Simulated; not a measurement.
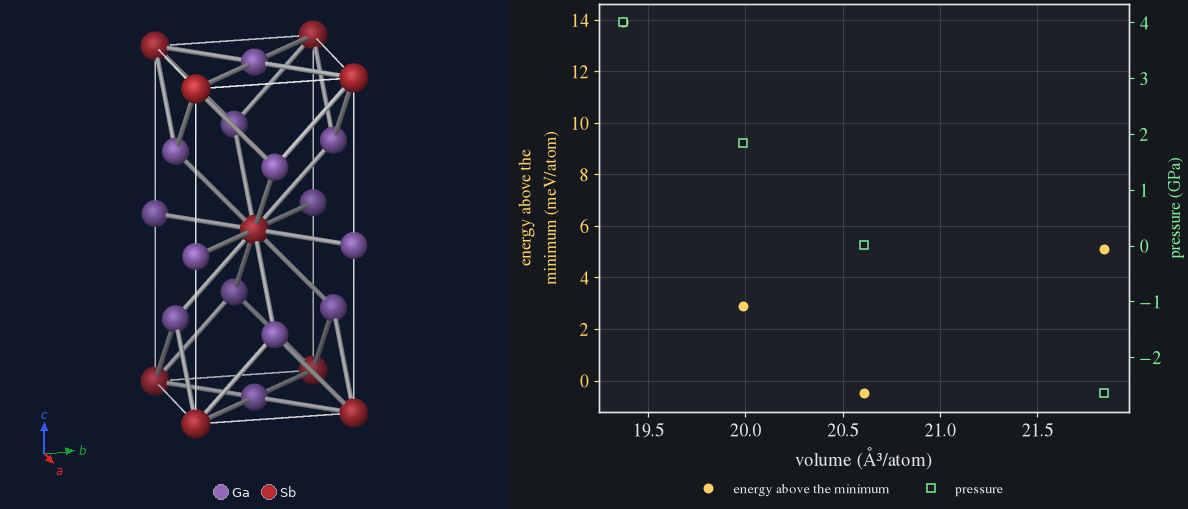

Plotted: energy above the minimum and pressure against volume for Ga₃Sb, space group I4/mmm (No. 139). The conventional cell is drawn beside the plot.

Cell as given: a = 5.452 Å, b = 5.452 Å, c = 5.452 Å, α = 134.02°, β = 134.02°, γ = 67.05°; 4 atoms.

How it was computed, with an electronic-structure code: third-order Birch-Murnaghan fit to density functional energies at scaled volumes of the given relaxed cell, shape and atoms relaxed at each volume (as far as symmetry leaves them free); energies count from the fitted minimum; plane waves with PAW datasets, Γ-centred k mesh. Level: PBEsol, no spin polarisation.

```tsv
setting	value
wave cutoff	420 eV
k mesh	14×14×14
occupations	Gaussian
smearing width	0.1 eV
```

The point at volume 21.226 Å³/atom is left out of the plot. What does the calculation give there?

| volume (Å³/atom) | energy above the minimum (meV/atom) | pressure (GPa) |
| --- | --- | --- |
| 21.226 | 2.5 | −1.51 |

Caveats: pressure derivative unusual.

Time and hardware: 5 of the runs behind this (inputs of 4 atoms) took 36 s to 3.5 min of wall time each (median 42 s), on one thread of Intel Xeon 6975P-C (Granite Rapids). The hosts were shared with other jobs. The program was a development build.
